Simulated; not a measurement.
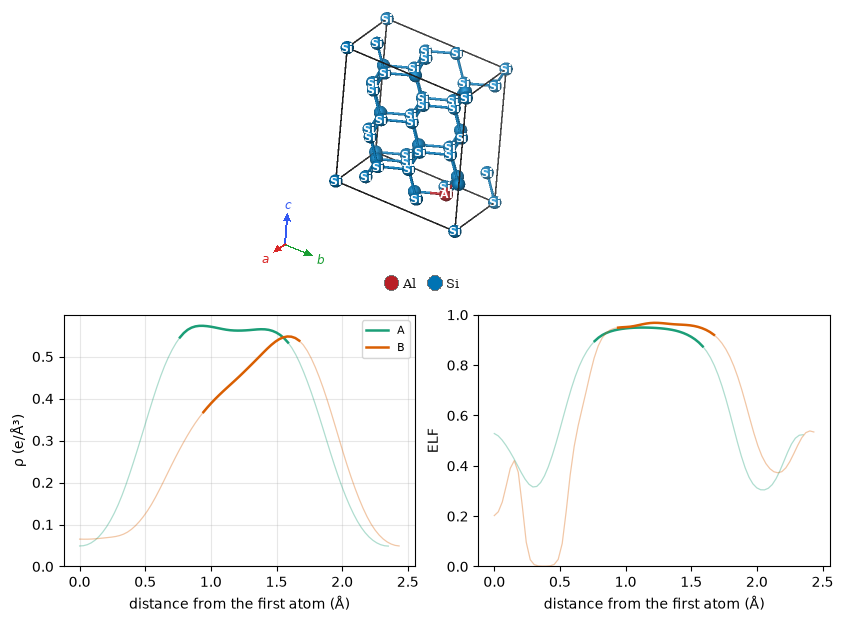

AlSi39 (cell with a defect). Valence charge density (pseudo) and ELF along straight lines between neighbouring atoms. Thin, pale parts lie inside the atomic spheres. The structure is drawn too.

Spin-polarised.

Theory: DFT PBE, scalar-relativistic, plane waves, PAW.

In a PAW calculation such maps are meaningful between the atoms, not at the nuclei.

The calculation's input:

```
crystal:
  lattice:
    - [-8.2051404881, 2.7350468294, -5.4700936587]
    - [8.2051404881, -2.7350468294, -5.4700936587]
    - [-2.7350468294, -8.2051404881, 5.4700936587]
  atoms:
    - { symbol: Al, position: [0.575, 0.775, 0.1], spin: 0.2 }
    - { symbol: Si, position: [0.425, 0.725, 0.4] }
    - { symbol: Si, position: [0.125, 0.625, 1.0] }
    - { symbol: Si, position: [0.275, 0.675, 0.7] }
    - { symbol: Si, position: [0.975, 0.575, 0.3] }
    - { symbol: Si, position: [0.825, 0.525, 0.6] }
    - { symbol: Si, position: [0.675, 0.475, 0.9] }
    - { symbol: Si, position: [0.525, 0.425, 0.2] }
    - { symbol: Si, position: [0.225, 0.325, 0.8] }
    - { symbol: Si, position: [0.375, 0.375, 0.5] }
    - { symbol: Si, position: [0.075, 0.275, 0.1] }
    - { symbol: Si, position: [0.925, 0.225, 0.4] }
    - { symbol: Si, position: [0.775, 0.175, 0.7] }
    - { symbol: Si, position: [0.625, 0.125, 0.0] }
    - { symbol: Si, position: [0.475, 0.075, 0.3] }
    - { symbol: Si, position: [0.175, 0.975, 0.9] }
    - { symbol: Si, position: [0.325, 0.025, 0.6] }
    - { symbol: Si, position: [0.025, 0.925, 0.2] }
    - { symbol: Si, position: [0.725, 0.825, 0.8] }
    - { symbol: Si, position: [0.875, 0.875, 0.5] }
    - { symbol: Si, position: [0.5, 0.5, 0.0], spin: 0.2 }
    - { symbol: Si, position: [0.35, 0.45, 0.3] }
    - { symbol: Si, position: [0.05, 0.35, 0.9] }
    - { symbol: Si, position: [0.2, 0.4, 0.6] }
    - { symbol: Si, position: [0.9, 0.3, 0.2] }
    - { symbol: Si, position: [0.75, 0.25, 0.5] }
    - { symbol: Si, position: [0.6, 0.2, 0.8] }
    - { symbol: Si, position: [0.45, 0.15, 0.1] }
    - { symbol: Si, position: [0.15, 0.05, 0.7] }
    - { symbol: Si, position: [0.3, 0.1, 0.4] }
    - { symbol: Si, position: [1.0, 1.0, 1.0] }
    - { symbol: Si, position: [0.85, 0.95, 0.3], spin: 0.2 }
    - { symbol: Si, position: [0.7, 0.9, 0.6] }
    - { symbol: Si, position: [0.55, 0.85, 0.9], spin: 0.2 }
    - { symbol: Si, position: [0.4, 0.8, 0.2], spin: 0.2 }
    - { symbol: Si, position: [0.1, 0.7, 0.8] }
    - { symbol: Si, position: [0.25, 0.75, 0.5] }
    - { symbol: Si, position: [0.95, 0.65, 0.1] }
    - { symbol: Si, position: [0.65, 0.55, 0.7] }
    - { symbol: Si, position: [0.8, 0.6, 0.4] }
  host:
    lattice:
      - [0.0, 2.7350468294, 2.7350468294]
      - [2.7350468294, 0.0, 2.7350468294]
      - [2.7350468294, 2.7350468294, 0.0]
    atoms:
      - { symbol: Si, position: [0.25, 0.25, 0.25] }
      - { symbol: Si, position: [0.0, 0.0, 0.0] }
basis:
  ecutwfc: 420
  xc_grid: 2
kpoints:
  mp_grid: { grid: [2, 2, 2], shift: [0.0, 0.0, 0.0] }
hamiltonian:
  xc: pbe
scf:
  occupations: { method: gaussian, width: 0.01 }
output:
  forces: true
  stress: false
  eigenvalues: true
  populations: true
  charged_corrections:
    defect_position: [0.575, 0.775, 0.1]
    epsilon: [[12.9823, 0.0, 0.0], [0.0, 12.9823, 0.0], [0.0, 0.0, 12.9823]]
  write_density: true
  write_potential: true
  elf: true
  volumetric_format: npy
magnetization:
  spin_polarized: true
relax:
  adjacent_minimum: "off"
  f_tol: 0.025
  max_steps: 45
```

Command:

```sh
dft run input.yaml --threads 4 --pin off --max-ram 10240MiB --backend cpu --events-out ev --progress --plain --runs-dir out
```

The fields are those of the run's last geometry, not of the input's.

**Which curve belongs to which contact (Al–Si and Si–Si)? The first atom named is at distance zero.**

Curve A: Si–Si (2.35 Å): ρ at the midpoint is about 0.56 e/Å³; the ELF peaks at about 0.95 between the atoms. Curve B: Al–Si (2.43 Å): the density is about 0.45 e/Å³ at the midpoint; the ELF peaks at about 0.95 between the atoms.

Time and hardware: a run of the PBE relaxation behind this (40 atoms in its input) took 1.8 min of wall time on 4 threads of Arm Neoverse N1, with a peak memory of 2.7 GiB. The machine was shared, and the program was a development build.
